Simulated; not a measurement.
# Run report: Mg$_{4}$H$_{2}$O$_{5}$, geometry relaxation (part 3 of 3)

Continued. System: Mg$_{4}$H$_{2}$O$_{5}$ (slab, 11 atoms in the cell). Method: DFT PBE, scalar-relativistic, plane waves, PAW, no spin polarisation; cutoff 420 eV, 9×9×1 k-mesh, Gaussian smearing of 0.05 eV. The structure derives from an entry of the Crystallography Open Database. The input holds or restrains some coordinates.

Geometry of the input (Å; fractional positions):
```
3.0078  0.0000  0.0000
0.0000  3.0078  0.0000
0.0000  0.0000  25.7606
Mg 0.5000  0.5000  0.3300
O  0.0000  0.0000  0.3300
Mg 0.0000  0.0000  0.4125
O  0.5000  0.5000  0.4125
Mg 0.5000  0.5000  0.4953
O  0.0000  0.0000  0.4949
Mg 0.0000  0.0000  0.5767
O  0.5000  0.5000  0.5786
O  0.0000  0.5000  0.6454
H  0.1883  0.7253  0.6602
H  -0.2881  0.5567  0.6602
```

Trajectory as extended XYZ, continued
```
11
Lattice="3.0078 0.0000 0.0000 0.0000 3.0078 0.0000 0.0000 0.0000 25.7606" Properties=species:S:1:pos:R:3:forces:R:3 step=11 energy=-10575.16870
Mg    1.5039    1.5039    8.5000    0.0001  -0.0010   0.4371
O     0.0000    0.0000    8.5000    0.0002  -0.0015  -0.4376
Mg    0.0000    0.0000   10.6269    0.0041  -0.0276   0.0090
O     1.5039    1.5039   10.6269    0.0049  -0.0346   0.0336
Mg    1.5069    1.4857   12.7631   -0.0034  -0.0015   0.0026
O     0.0025   -0.0181   12.7581   -0.0030  -0.0022   0.0007
Mg    0.0092   -0.0363   14.8765   -0.0163   0.0003   0.0126
O     1.5043    1.4675   14.9110   -0.0044  -0.0018  -0.0163
O    -0.4230    1.7384   17.6411   -0.0203   0.4942   0.1587
H    -0.4884    2.6102   18.1033    0.0217  -0.4171  -0.2612
H    -1.2223    1.7036   17.0673    0.0172  -0.0088   0.0604
11
Lattice="3.0078 0.0000 0.0000 0.0000 3.0078 0.0000 0.0000 0.0000 25.7606" Properties=species:S:1:pos:R:3:forces:R:3 step=12 energy=-10575.18099
Mg    1.5039    1.5039    8.5000   -0.0004  -0.0012   0.4372
O     0.0000    0.0000    8.5000   -0.0006  -0.0018  -0.4377
Mg    0.0000    0.0000   10.6269   -0.0099  -0.0324   0.0230
O     1.5039    1.5039   10.6269   -0.0127  -0.0407   0.0477
Mg    1.4976    1.4824   12.7672   -0.0042  -0.0008   0.0042
O    -0.0067   -0.0214   12.7624   -0.0035  -0.0003  -0.0029
Mg   -0.0090   -0.0415   14.8849   -0.0116  -0.0127   0.0230
O     1.4859    1.4622   14.9188    0.0039  -0.0240  -0.0124
O    -0.4255    1.9252   17.6053   -0.3938   0.6189   0.1604
H    -0.5760    2.7835   18.0827    0.1457  -0.5924  -0.3645
H    -1.2579    1.7882   17.0830    0.2883   0.0851   0.1226
11
Lattice="3.0078 0.0000 0.0000 0.0000 3.0078 0.0000 0.0000 0.0000 25.7606" Properties=species:S:1:pos:R:3:forces:R:3 step=13 energy=-10575.20437
Mg    1.5039    1.5039    8.5000   -0.0007  -0.0015   0.4370
O     0.0000    0.0000    8.5000   -0.0011  -0.0023  -0.4376
Mg    0.0000    0.0000   10.6269   -0.0188  -0.0421   0.0268
O     1.5039    1.5039   10.6269   -0.0238  -0.0528   0.0528
Mg    1.4917    1.4760   12.7686   -0.0018   0.0000  -0.0028
O    -0.0127   -0.0279   12.7639    0.0001   0.0003   0.0007
Mg   -0.0195   -0.0545   14.8887    0.0050   0.0144   0.0230
O     1.4761    1.4484   14.9196    0.0132   0.0176   0.0267
O    -0.4271    2.1101   17.5584   -0.4587   0.4885  -0.0314
H    -0.5946    2.9546   18.0439    0.1515  -0.3881  -0.2868
H    -1.2572    1.9700   17.0287    0.3352  -0.0357   0.1919
11
Lattice="3.0078 0.0000 0.0000 0.0000 3.0078 0.0000 0.0000 0.0000 25.7606" Properties=species:S:1:pos:R:3:forces:R:3 step=14 energy=-10575.23249
Mg    1.5039    1.5039    8.5000   -0.0006  -0.0013   0.4370
O     0.0000    0.0000    8.5000   -0.0009  -0.0020  -0.4376
Mg    0.0000    0.0000   10.6269   -0.0161  -0.0367   0.0421
O     1.5039    1.5039   10.6269   -0.0203  -0.0460   0.0687
Mg    1.4933    1.4794   12.7732    0.0013   0.0022   0.0025
O    -0.0109   -0.0245   12.7686    0.0029   0.0033   0.0015
Mg   -0.0145   -0.0459   14.8988    0.0035   0.0045   0.0246
O     1.4820    1.4569   14.9301   -0.0178  -0.0124  -0.0072
O    -0.4109    2.2543   17.4687   -0.2986   0.1266  -0.1474
H    -0.6069    3.0998   17.9194    0.1046  -0.0431   0.0042
H    -1.2504    2.0351   16.9876    0.2421   0.0030   0.0129
11
Lattice="3.0078 0.0000 0.0000 0.0000 3.0078 0.0000 0.0000 0.0000 25.7606" Properties=species:S:1:pos:R:3:forces:R:3 step=15 energy=-10575.25749
Mg    1.5039    1.5039    8.5000   -0.0006  -0.0011   0.4369
O     0.0000    0.0000    8.5000   -0.0009  -0.0018  -0.4377
Mg    0.0000    0.0000   10.6269   -0.0165  -0.0321   0.0469
O     1.5039    1.5039   10.6269   -0.0207  -0.0401   0.0734
Mg    1.4929    1.4824   12.7745    0.0029   0.0044  -0.0043
O    -0.0110   -0.0214   12.7702    0.0005   0.0032   0.0028
Mg   -0.0148   -0.0394   14.9027    0.0326   0.0293  -0.0204
O     1.4804    1.4616   14.9301   -0.0101   0.0088   0.0039
O    -0.3726    2.3938   17.3345   -0.1331   0.0127  -0.0698
H    -0.5902    3.2126   17.8133    0.0710   0.1426   0.0418
H    -1.2128    2.1455   16.8728    0.0747  -0.1272  -0.0731
11
Lattice="3.0078 0.0000 0.0000 0.0000 3.0078 0.0000 0.0000 0.0000 25.7606" Properties=species:S:1:pos:R:3:forces:R:3 step=16 energy=-10575.27402
Mg    1.5039    1.5039    8.5000   -0.0002  -0.0007   0.4370
O     0.0000    0.0000    8.5000   -0.0004  -0.0011  -0.4375
Mg    0.0000    0.0000   10.6269   -0.0069  -0.0198   0.0253
O     1.5039    1.5039   10.6269   -0.0086  -0.0247   0.0466
Mg    1.4992    1.4906   12.7666    0.0051   0.0059  -0.0039
O    -0.0045   -0.0130   12.7629   -0.0014   0.0017  -0.0058
Mg   -0.0002   -0.0225   14.8877    0.0480   0.0485  -0.0288
O     1.4913    1.4756   14.9133   -0.0099   0.0276   0.0237
O    -0.3476    2.5147   17.2136   -0.1417   0.0269  -0.0276
H    -0.6157    3.3361   17.6651    0.0686   0.0137   0.0161
H    -1.1664    2.1919   16.7512    0.0473  -0.0782  -0.0449
11
Lattice="3.0078 0.0000 0.0000 0.0000 3.0078 0.0000 0.0000 0.0000 25.7606" Properties=species:S:1:pos:R:3:forces:R:3 step=17 energy=-10575.27865
Mg    1.5039    1.5039    8.5000    0.0000  -0.0001   0.4371
O     0.0000    0.0000    8.5000    0.0000  -0.0001  -0.4376
Mg    0.0000    0.0000   10.6269    0.0001  -0.0017   0.0178
O     1.5039    1.5039   10.6269    0.0003  -0.0018   0.0412
Mg    1.5040    1.5025   12.7651    0.0024   0.0056  -0.0348
O     0.0004   -0.0006   12.7605   -0.0089  -0.0064   0.0135
Mg    0.0092    0.0008   14.8862    0.0282   0.0152  -0.0761
O     1.4956    1.4964   14.9039   -0.0120  -0.0198   0.0596
O    -0.3583    2.4849   17.1746   -0.0752   0.0707  -0.0243
H    -0.6374    3.3065   17.6177    0.0325   0.0088   0.0659
H    -1.1628    2.1532   16.6895    0.0326  -0.0703  -0.0622
11
Lattice="3.0078 0.0000 0.0000 0.0000 3.0078 0.0000 0.0000 0.0000 25.7606" Properties=species:S:1:pos:R:3:forces:R:3 step=18 energy=-10575.28384
Mg    1.5039    1.5039    8.5000    0.0003   0.0005   0.4373
O     0.0000    0.0000    8.5000    0.0004   0.0008  -0.4374
Mg    0.0000    0.0000   10.6269    0.0082   0.0147  -0.0208
O     1.5039    1.5039   10.6269    0.0100   0.0187  -0.0106
Mg    1.5095    1.5133   12.7511    0.0006   0.0034   0.0089
O     0.0052    0.0100   12.7487   -0.0082  -0.0113   0.0025
Mg    0.0229    0.0241   14.8646   -0.0037  -0.0127   0.0330
O     1.5023    1.5123   14.8840   -0.0148  -0.0294   0.0023
O    -0.3740    2.4962   17.1089   -0.1152   0.1593   0.0541
H    -0.7217    3.2866   17.5672    0.0577  -0.1795  -0.0538
H    -1.1405    2.1046   16.5945    0.0647   0.0355  -0.0154
11
Lattice="3.0078 0.0000 0.0000 0.0000 3.0078 0.0000 0.0000 0.0000 25.7606" Properties=species:S:1:pos:R:3:forces:R:3 step=19 energy=-10575.28677
Mg    1.5039    1.5039    8.5000    0.0002   0.0004   0.4372
O     0.0000    0.0000    8.5000    0.0003   0.0006  -0.4375
Mg    0.0000    0.0000   10.6269    0.0054   0.0102  -0.0083
O     1.5039    1.5039   10.6269    0.0063   0.0126   0.0030
Mg    1.5080    1.5108   12.7547    0.0002   0.0011  -0.0098
O     0.0030    0.0066   12.7523   -0.0018  -0.0060   0.0019
Mg    0.0223    0.0214   14.8717   -0.0054  -0.0086   0.0118
O     1.4983    1.5046   14.8861   -0.0023  -0.0034   0.0111
O    -0.3887    2.4893   17.0933   -0.0766   0.1249   0.0502
H    -0.7792    3.2484   17.5678    0.0449  -0.1602  -0.0854
H    -1.1280    2.0728   16.5536    0.0289   0.0287   0.0257
11
Lattice="3.0078 0.0000 0.0000 0.0000 3.0078 0.0000 0.0000 0.0000 25.7606" Properties=species:S:1:pos:R:3:forces:R:3 step=20 energy=-10575.28680
Mg    1.5039    1.5039    8.5000    0.0001   0.0002   0.4372
O     0.0000    0.0000    8.5000    0.0002   0.0003  -0.4374
Mg    0.0000    0.0000   10.6269    0.0034   0.0056  -0.0138
O     1.5039    1.5039   10.6269    0.0034   0.0063  -0.0103
Mg    1.5068    1.5081   12.7512   -0.0006  -0.0023   0.0217
O     0.0013    0.0030   12.7505    0.0026  -0.0012  -0.0042
Mg    0.0214    0.0181   14.8702   -0.0090  -0.0114   0.0384
O     1.4951    1.4973   14.8842   -0.0045  -0.0116  -0.0406
O    -0.4058    2.4861   17.0660    0.1664  -0.2644  -0.1771
H    -0.8468    3.2036   17.5383   -0.1776   0.1952   0.1627
H    -1.1117    2.0219   16.5143    0.0171   0.0852   0.0243
11
Lattice="3.0078 0.0000 0.0000 0.0000 3.0078 0.0000 0.0000 0.0000 25.7606" Properties=species:S:1:pos:R:3:forces:R:3 step=21 energy=-10575.28859
Mg    1.5039    1.5039    8.5000    0.0000   0.0000   0.4371
O     0.0000    0.0000    8.5000    0.0000   0.0000  -0.4375
Mg    0.0000    0.0000   10.6269    0.0004   0.0003  -0.0055
O     1.5039    1.5039   10.6269   -0.0003  -0.0005   0.0002
Mg    1.5049    1.5048   12.7539   -0.0011  -0.0023   0.0068
O    -0.0006   -0.0007   12.7529    0.0025   0.0029   0.0011
Mg    0.0173    0.0122   14.8759   -0.0030  -0.0006  -0.0003
O     1.4911    1.4913   14.8863   -0.0001  -0.0025  -0.0179
O    -0.4112    2.4711   17.0702    0.0676   0.0364   0.0551
H    -0.8621    3.1798   17.5599   -0.0139  -0.0332  -0.0284
H    -1.1138    2.0144   16.5124   -0.0506   0.0030  -0.0107
11
Lattice="3.0078 0.0000 0.0000 0.0000 3.0078 0.0000 0.0000 0.0000 25.7606" Properties=species:S:1:pos:R:3:forces:R:3 step=22 energy=-10575.28844 accepted=F
Mg    1.5039    1.5039    8.5000    0.0000   0.0000   0.4371
O     0.0000    0.0000    8.5000    0.0001   0.0000  -0.4374
Mg    0.0000    0.0000   10.6269    0.0017   0.0011  -0.0007
O     1.5039    1.5039   10.6269    0.0014   0.0009   0.0027
Mg    1.5056    1.5050   12.7546   -0.0002   0.0010   0.0119
O     0.0004    0.0003   12.7543    0.0000  -0.0014  -0.0171
Mg    0.0180    0.0133   14.8752   -0.0025  -0.0056   0.0373
O     1.4930    1.4924   14.8875   -0.0091   0.0005  -0.0357
O    -0.4149    2.4690   17.0827   -0.0314   0.0372  -0.0291
H    -0.8822    3.1781   17.5565    0.0260  -0.0061   0.0232
H    -1.1141    2.0173   16.5152    0.0141  -0.0277   0.0078
11
Lattice="3.0078 0.0000 0.0000 0.0000 3.0078 0.0000 0.0000 0.0000 25.7606" Properties=species:S:1:pos:R:3:forces:R:3 step=23 energy=-10575.28859
Mg    1.5039    1.5039    8.5000    0.0000   0.0000   0.4372
O     0.0000    0.0000    8.5000    0.0000   0.0000  -0.4374
Mg    0.0000    0.0000   10.6269    0.0004   0.0003  -0.0055
O     1.5039    1.5039   10.6269   -0.0003  -0.0004   0.0000
Mg    1.5049    1.5048   12.7539   -0.0011  -0.0023   0.0070
O    -0.0006   -0.0007   12.7529    0.0023   0.0025   0.0013
Mg    0.0173    0.0122   14.8759   -0.0029  -0.0006   0.0002
O     1.4911    1.4913   14.8863   -0.0005  -0.0030  -0.0183
O    -0.4112    2.4711   17.0702    0.0682   0.0335   0.0534
H    -0.8621    3.1798   17.5599   -0.0154  -0.0329  -0.0273
H    -1.1138    2.0144   16.5124   -0.0509   0.0030  -0.0105
11
Lattice="3.0078 0.0000 0.0000 0.0000 3.0078 0.0000 0.0000 0.0000 25.7606" Properties=species:S:1:pos:R:3:forces:R:3 step=24 energy=-10575.28845 accepted=F
Mg    1.5039    1.5039    8.5000    0.0000   0.0000   0.4371
O     0.0000    0.0000    8.5000    0.0000   0.0000  -0.4374
Mg    0.0000    0.0000   10.6269    0.0013   0.0004  -0.0006
O     1.5039    1.5039   10.6269    0.0009   0.0001   0.0027
Mg    1.5053    1.5046   12.7546   -0.0003   0.0008   0.0123
O     0.0001   -0.0002   12.7543   -0.0001  -0.0013  -0.0178
Mg    0.0174    0.0124   14.8752   -0.0022  -0.0056   0.0387
O     1.4925    1.4915   14.8875   -0.0086   0.0003  -0.0370
O    -0.4159    2.4667   17.0826   -0.0283   0.0394  -0.0276
H    -0.8835    3.1750   17.5571    0.0253  -0.0080   0.0206
H    -1.1144    2.0148   16.5143    0.0120  -0.0262   0.0090
11
Lattice="3.0078 0.0000 0.0000 0.0000 3.0078 0.0000 0.0000 0.0000 25.7606" Properties=species:S:1:pos:R:3:forces:R:3 step=25 energy=-10575.28887
Mg    1.5039    1.5039    8.5000    0.0000   0.0000   0.4371
O     0.0000    0.0000    8.5000    0.0000   0.0000  -0.4374
Mg    0.0000    0.0000   10.6269    0.0003   0.0005  -0.0052
O     1.5039    1.5039   10.6269   -0.0003   0.0001   0.0017
Mg    1.5047    1.5048   12.7543   -0.0002  -0.0001  -0.0042
O    -0.0005   -0.0003   12.7531    0.0001   0.0002   0.0022
Mg    0.0165    0.0126   14.8757   -0.0007  -0.0013  -0.0032
O     1.4909    1.4917   14.8848    0.0018   0.0023   0.0092
O    -0.4096    2.4716   17.0756   -0.0034  -0.0032  -0.0068
H    -0.8709    3.1746   17.5631   -0.0034  -0.0010  -0.0008
H    -1.1120    2.0141   16.5158    0.0056   0.0025   0.0075
```

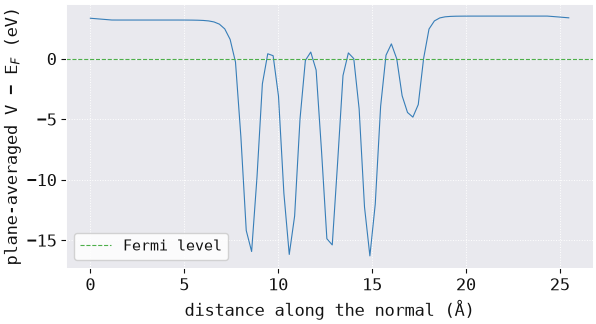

Figure 1. Plane average of the electrostatic potential energy of an electron across the cell, from the Fermi level. The vacuum level lies 3.52 eV above the Fermi level on the upper side and 3.19 eV on the lower.

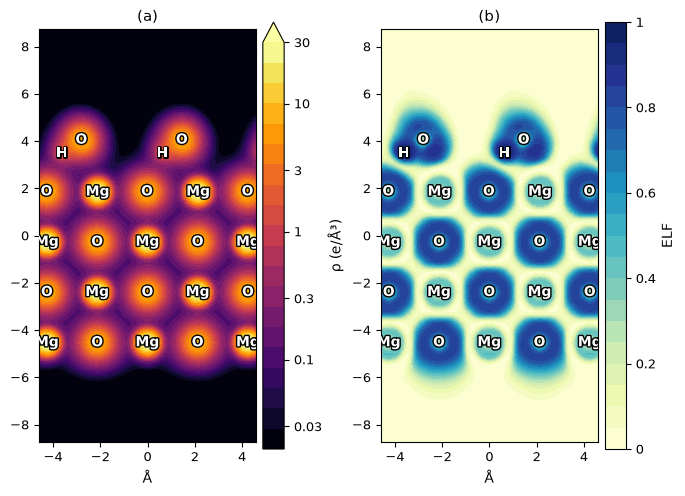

Figure 2. (a) valence charge density (pseudo); (b) electron localisation function on the (11̄0) plane of the calculation cell, a cut from vacuum to vacuum. Atoms in the plane: Mg, O and H. Mg–O (2.09 Å): the density is about 0.35 e/Å³ at the midpoint; the ELF is about 0.35 at the midpoint. Mg–O (2.13 Å): ρ at the midpoint is about 0.32 e/Å³; the ELF is about 0.35 at the midpoint (a largely ionic contact). Mg–O (2.31 Å): ρ is about 0.21 e/Å³ halfway; the ELF is about 0.30 at the midpoint (two separate closed shells). The density dies away to nearly zero in the vacuum. The plotted fields are those of the smooth pseudo-waves, so they aren't physical inside the PAW spheres.

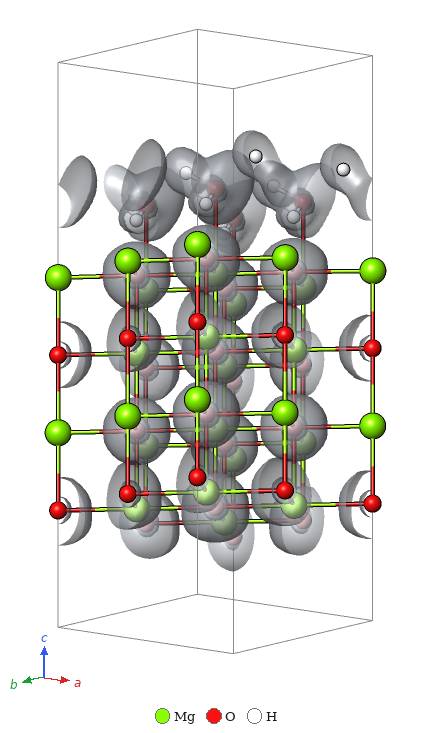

Figure 3. Isosurface of the ELF at 0.7 (grey), seen at an oblique angle. Core shells and regions of very low density are left out. Sticks mark near contacts. Counts are for one cell; the picture repeats the cell along the surface. Along the contacts the grid gives the following. O–H (0.97 Å): the ELF climbs to about 1 towards the hydrogen, as it does in any bond to H; a covalent bond by its length. Mg–O (2.09 Å): the ELF is about 0.35 at the midpoint.

Results in brief

```csv
quantity,value
outcome,converged under the restraints of the input
electrons treated,72
free energy,−10575.2889 eV
"vacuum level above the Fermi level, top face",3.52 eV
"vacuum level above the Fermi level, bottom face",3.19 eV
Fermi energy,1.387 eV
gap on the k-point mesh,3.37 eV
final volume,233.06 Å³
vacuum level above the Fermi level (upper face),3.52 eV
"largest force (length of the vector) at the end, held atoms and coordinates included",0.437 eV/Å
wall time,6.3 min (CPU time 21 min)
peak memory,0.78 GiB
```

Notes

Warnings of the run: the exchange-correlation potential is rough where the density is thin.

Hardware: 4 threads of Intel Xeon Platinum 8488C (Sapphire Rapids). The host was shared with other jobs. The program was a development build.
